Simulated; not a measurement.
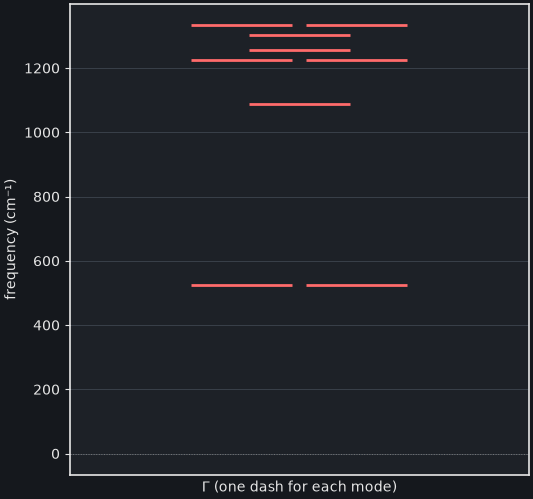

Computed with an electronic-structure code: infrared-active and silent optical phonons at the zone centre of an insulator with atoms at rest in the given cell, intensity summed over the level, zero macroscopic field, imaginary frequencies are negative; PAW. Level: PBEsol, no spin polarisation.

- wave cutoff: 420 eV
- k mesh: 12×12×6
- occupations: fixed
- pressure: 8 GPa

The given structure:
```cif
data_structure
_symmetry_space_group_name_H-M 'P 1'
_symmetry_Int_Tables_number 1
_cell_length_a 2.4844
_cell_length_b 2.4844
_cell_length_c 4.1374
_cell_angle_alpha 90.000
_cell_angle_beta 90.000
_cell_angle_gamma 120.000
_cell_volume 22.12
loop_
_atom_site_label
_atom_site_type_symbol
_atom_site_fract_x
_atom_site_fract_y
_atom_site_fract_z
_atom_site_occupancy
C1 C 0.33333 0.66667 0.06287 1
C2 C 0.66667 0.33333 0.56287 1
C3 C 0.33333 0.66667 0.43713 1
C4 C 0.66667 0.33333 0.93713 1
```

Caption: Zone-centre optical phonon frequencies (the three acoustic modes are left out) for C, space group P6_3/mmc (No. 194).

No frequency is imaginary, so the structure is stable to these displacements (zone-boundary modes weren't tested here). The highest mode lies at 1332.8 cm⁻¹. The optical modes lie at 524.5 (×2), 1088.8, 1224.4 (×2), 1254.8, 1303.9, 1332.8 (×2) cm⁻¹.

Caveats: response not fully shown to be converged on the k mesh.

Input of the run:
```
crystal:
  lattice:
    - [2.4844291877, 0.0, 0.0]
    - [-1.2422145939, 2.1515787905, 0.0]
    - [0.0, 0.0, 4.1374179001]
  atoms:
    - { symbol: C, position: [0.3333333333, 0.6666666667, 0.0628717356] }
    - { symbol: C, position: [0.6666666667, 0.3333333333, 0.5628717356] }
    - { symbol: C, position: [0.3333333333, 0.6666666667, 0.4371282644] }
    - { symbol: C, position: [0.6666666667, 0.3333333333, 0.9371282644] }
basis:
  ecutwfc: 420
kpoints:
  mp_grid: { grid: [12, 12, 6] }
hamiltonian:
  xc: pbesol
scf:
  occupations: { method: fixed }
output:
  eigenvalues: true
phonons:
  method: dfpt
  dielectric: true
  rigid_motions: translations
  eigenvectors: true
```

Launched with:
```bash
dft run input.yaml --threads 1 --pin off --max-ram 3072MiB --backend cpu --events-out ev --progress --plain --runs-dir out
```

Run time: the PBEsol phonon run behind this took 32 s of wall time on one thread of Intel Xeon 6975P-C (Granite Rapids), with a peak memory of 0.63 GiB. The host was shared, and the program was a development build.
